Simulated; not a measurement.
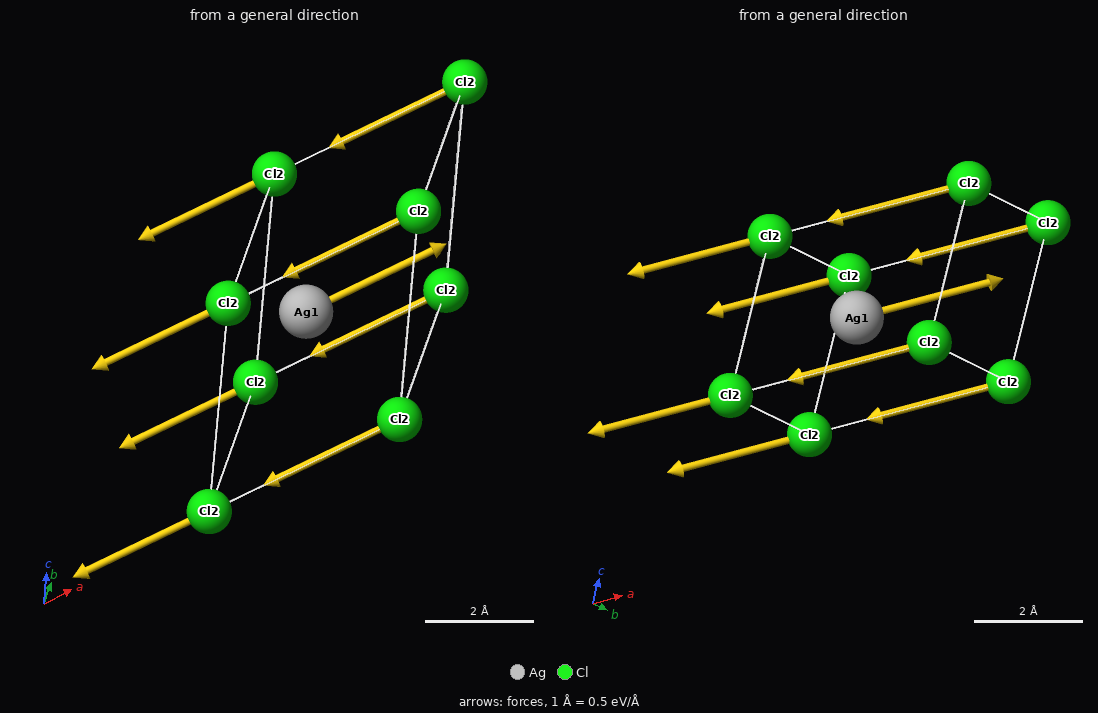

Structure drawing (spheres-only), viewed from two general directions. Lines trace the edges of the simulation cell. The arrows are the computed forces on the atoms.

System: AgCl. Calculation details: DFT r2SCAN, scalar-relativistic, plane waves, PAW; a basis cut at 500 eV, Brillouin-zone sampling on an 8×8×8 mesh, Gaussian smearing of 0.05 eV, no spin polarisation.

Q: Do the forces show a relaxed structure?

A: No. The atoms still feel forces of up to about 1.2 eV/Å, far above a usual threshold of 0.01 to 0.03 eV/Å.

Q: Which atom is pushed hardest?

A: Ag1 and Cl2, about 1.2 eV/Å.

The structure was taken from a structure as deposited in the Crystallography Open Database. The cell was then strained or its atoms displaced on purpose. A calculation with the program used it as input.

Cost: the r2SCAN single point behind this (2 atoms in its input) took 19 s of wall time on one thread of Arm Neoverse V1, with a peak memory of 0.48 GiB. The host was shared with other jobs. The program was a development build.
